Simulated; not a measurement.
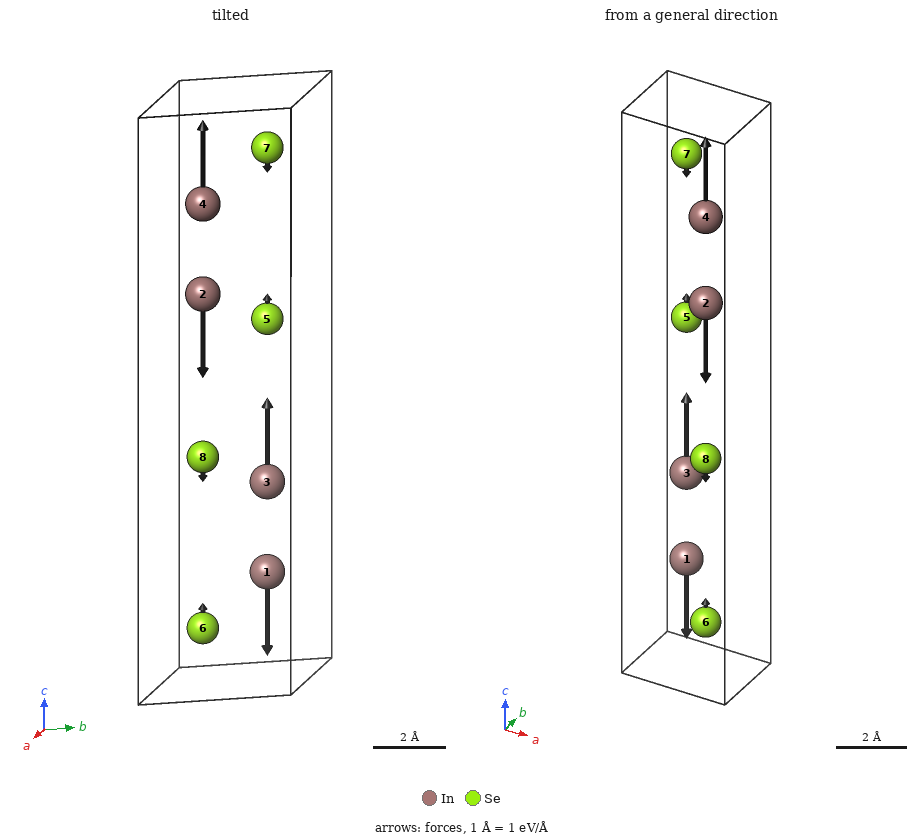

A spheres-only rendering, viewed slightly off an axis and from a general direction. The frame is the simulation cell; atoms at its boundary are shown with their periodic copies. The arrows are the computed forces on the atoms.

System: InSe. All computed values are from the program, DFT PBE, scalar-relativistic, plane waves, PAW. Settings: a 420 eV plane-wave basis, a 12×12×2 k-point grid, Gaussian smearing of 0.05 eV, no spin polarisation.

Question: Is the structure at rest?

Answer: No. The atoms still feel forces of up to about 2 eV/Å, far above a usual threshold of 0.01 to 0.03 eV/Å.

Question: Where is the maximum force, and how large is it?

Answer: All In atoms, about 2 eV/Å.

Origin of the cell: a structure as deposited in the Crystallography Open Database. The cell was then strained or its atoms displaced on purpose. The program was used for an electronic-structure calculation on it.

Time and hardware: the PBE single point behind this (8 atoms in its input) took 17 s on 2 threads of Arm Neoverse V2, with a peak memory of 0.89 GiB. The host was shared, so the time is rough. The program was a development build.
